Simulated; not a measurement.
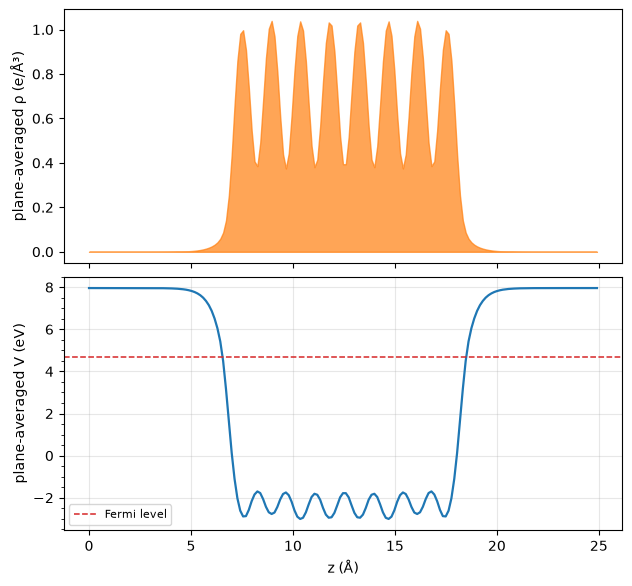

*Ti (slab). Plane average of the electrostatic potential energy of an electron and of the valence pseudo-density across the slab.*

Not relaxed (largest force 0.4 eV/Å).

These are results of an electronic-structure code, Kohn-Sham DFT of a periodic cell, PBE, built-in PAW, not measurements.

Core electrons are frozen (PAW), and the valence fields are smoothed inside the atomic spheres.

Question: How far below the vacuum level is the Fermi level?

Answer: The potential is flat in the vacuum, 3.3 eV above the Fermi level; this is the work function, the same on both faces.

Question: How thick is the slab, and how wide the vacuum?

Answer: The outermost nuclei are 10.0 Å apart, in 8 atomic planes; the rest of the cell's height, 15.0 Å, is vacuum.

Cost: the run behind this (8 atoms in its input) took 4 s on 4 threads of Intel Xeon 6975P-C (Granite Rapids), with a peak memory of 0.92 GiB. The host was shared, so the time is rough. The program was a development build.
